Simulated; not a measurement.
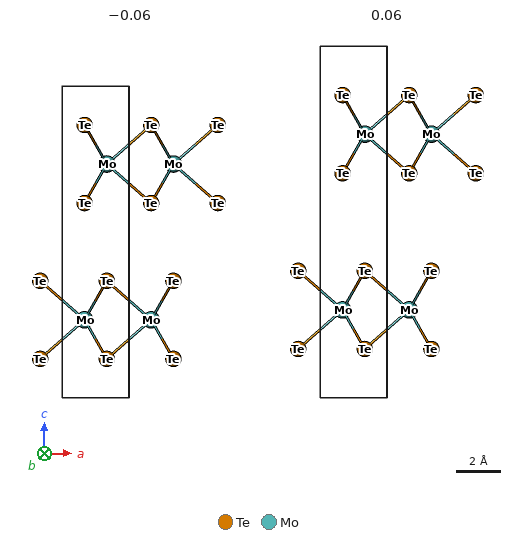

Solid Te$_{2}$Mo (set up in P6_3/mmc), under strain along c alone (the other axes held, atoms relaxed), with energies (extrapolated to zero smearing) counted from the relaxed crystal, which is the row at zero. The picture shows the first and the last member. Style: ball-and-stick. Shown: the cell of the calculation, repeated 2 × 1 × 1 with one cell outlined, along the b axis.

Computed with an electronic-structure code: DFT PBE, scalar-relativistic, plane waves, PAW. Set-up: plane-wave cutoff 420 eV; k-point mesh 12 × 12 × 2; occupations gaussian; smearing width 0.02 eV; no spin polarisation; atoms relaxed in a fixed cell; force threshold 0.008 eV/Å.

| strain | energy (meV/atom) | a (Å) | c (Å) | band gap (eV) |
| --- | --- | --- | --- | --- |
| −0.06 | 3.06 | 3.557 | 14.412 | 0.84 |
| −0.04 | ? | ? | ? | ? |
| −0.02 | 0.22 | 3.557 | 15.025 | 0.93 |
| 0.0 | 0.00 | 3.557 | 15.332 | 0.97 |
| 0.02 | 0.12 | 3.557 | 15.638 | 1.00 |
| 0.04 | 0.39 | 3.557 | 15.945 | 1.03 |
| 0.06 | 0.73 | 3.557 | 16.252 | 1.05 |

> Estimate the missing row from the others, and compare with the calculation.

A parabola through three neighbouring rows (−0.06, −0.02, 0.0) gives, with Lagrange weights, (0.3333)(3.06) + (1.0000)(0.22) + (−0.3333)(0.00) = 1.24 meV/atom. The calculation gives 1.08 meV/atom (a = 3.557 Å, c = 14.718 Å). The estimate is 0.16 meV/atom too high. For the gap a parabola through the rows −0.06, −0.02, 0.0 gives 0.89 eV, and the calculation 0.89 eV (semilocal gaps, lower than measured ones as a rule).

The whole series:

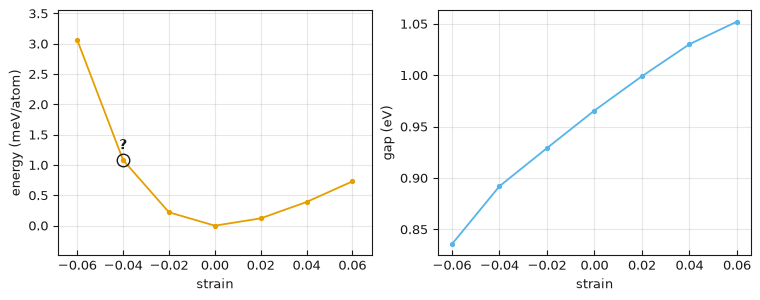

Whether another phase lies lower wasn't checked.

Limits of the set-up: without a dispersion correction the spacing of layers or molecules that only dispersion holds together is unreliable.

Wall time of the runs with 6 atoms in the input, where recorded: PBE single point, 12 s; PBE relaxation (6 runs), 56 to 62 s each. They ran on one thread of Intel Xeon Platinum 8375C (Ice Lake). Launch command: `dft run input.yaml --threads 1 --pin off --max-ram 2560MiB --backend cpu --events-out ev --progress --plain --runs-dir out`. Each time covers all that its run computed. The hosts were shared with other jobs. The program was a development build.
